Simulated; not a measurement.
```cif
data_structure
_symmetry_space_group_name_H-M 'P 1'
_symmetry_Int_Tables_number 1
_cell_length_a 3.9263
_cell_length_b 3.9263
_cell_length_c 6.8745
_cell_angle_alpha 90.000
_cell_angle_beta 90.000
_cell_angle_gamma 90.000
_cell_volume 105.98
loop_
_atom_site_label
_atom_site_type_symbol
_atom_site_fract_x
_atom_site_fract_y
_atom_site_fract_z
_atom_site_occupancy
Ca1 Ca 0.50000 0.00000 0.19620 1
Ca2 Ca 0.00000 0.50000 0.80380 1
Cl1 Cl 0.50000 0.00000 0.64320 1
Cl2 Cl 0.00000 0.50000 0.35680 1
F1 F 0.00000 0.00000 0.00000 1
F2 F 0.50000 0.50000 0.00000 1
```

Space group P4/nmm; computed pressure about −2 GPa in this cell.

All numbers below come from DFT, PAW plane waves, r2SCAN.

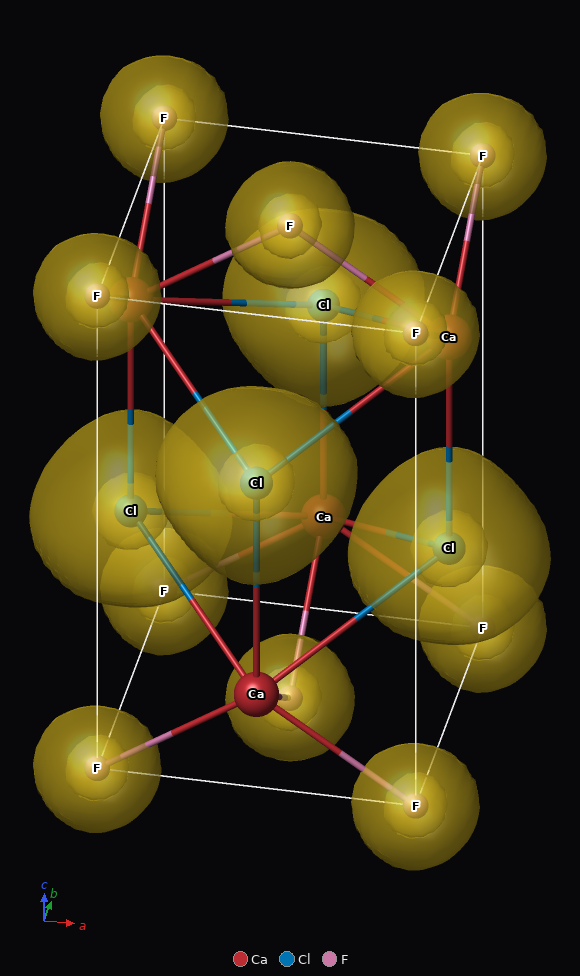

CaClF. Isosurface of the ELF at 0.75 (yellow), seen at an oblique angle. Core shells are left out. Sticks mark near contacts.

Core electrons are frozen (PAW), and the valence fields are smoothed inside the atomic spheres.

Describe the localisation domains.

Answer. The surface consists of two regions wrapped around Cl (the valence shell of each) and two regions wrapped around F (the valence shell of each), counted in one cell of 6 atoms. Regions shared between cells count once. Along the contacts the grid gives the following. Ca–F (2.38 Å): the ELF is about 0.05 at the midpoint (a closed-shell, largely ionic contact). Ca–Cl (2.99 Å): the ELF peaks at about 0.90 in the valence shell of Cl, 0.8 Å from its nucleus, and drops to about 0.05 between the two atoms (a largely ionic contact).

The run behind this (6 atoms in its input) took 32 s of wall time on one thread (processor not recorded). The program was a development build.
